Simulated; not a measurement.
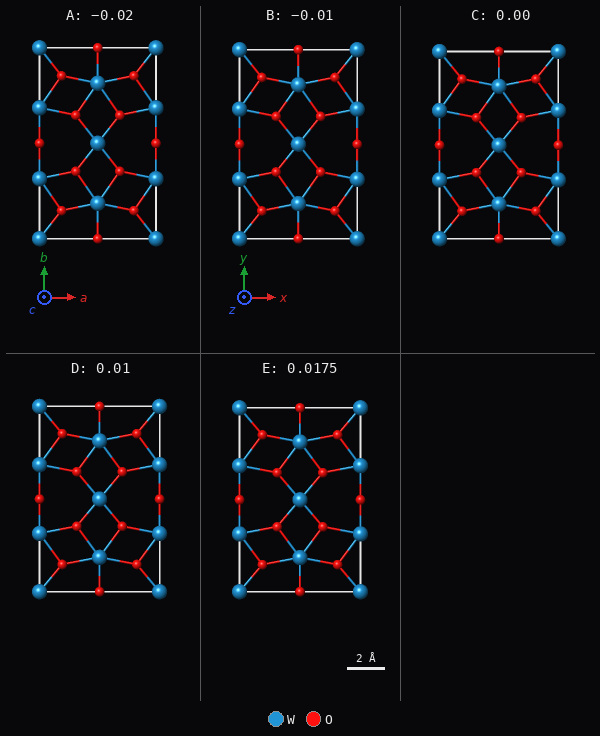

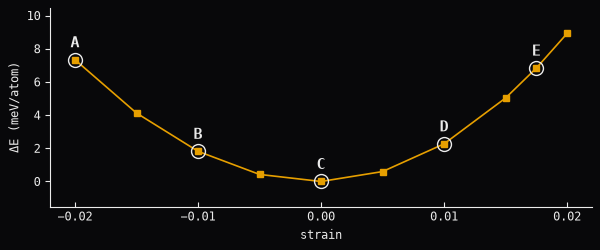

Energy scan for solid W3O8 (Cmmm), in which the cell is strained along x and oppositely along y, with the atoms kept at their fractional coordinates. x, y and z are the Cartesian axes of the input. The lettered frames are marked on the plot. Style: ball-and-stick. Shown: the conventional cell (2 times the calculation's cell), repeated 1 × 1 × 1 with one cell outlined, along the c axis. Lengths and directions refer to the drawn axes.

Computed with DFT PBEsol, scalar-relativistic, plane waves, PAW. Settings: plane-wave cutoff 420 eV; k-point mesh 8 × 8 × 10; occupations gaussian; smearing width 0.15 eV; no spin polarisation. Energies (free energies at the smearing named) are counted from the relaxed crystal.

Q: What does the scan show?

A: The lowest computed point lies at the strain 0.00 (0.0 meV/atom). The curvature at zero strain, (1/V) d²E/dε², is about 580 GPa; it is C₁₁ + C₂₂ − 2C₁₂ with clamped ions. The distortion keeps the space group Cmmm. At the strain −0.02 the cell of the drawing goes a 6.482 → 6.352 Å, b 10.208 → 10.412 Å.

Cost: 10 of the runs behind this (PBEsol single point; inputs of 11 atoms) took 16 to 23 s of wall time each (median 17 s), on 4 threads of Arm Neoverse V2. Launch command: `dft run input.yaml --threads 4 --pin off --max-ram 9216MiB --backend cpu --events-out ev --progress --plain --runs-dir out`. The hosts were shared with other jobs. The program was a development build.
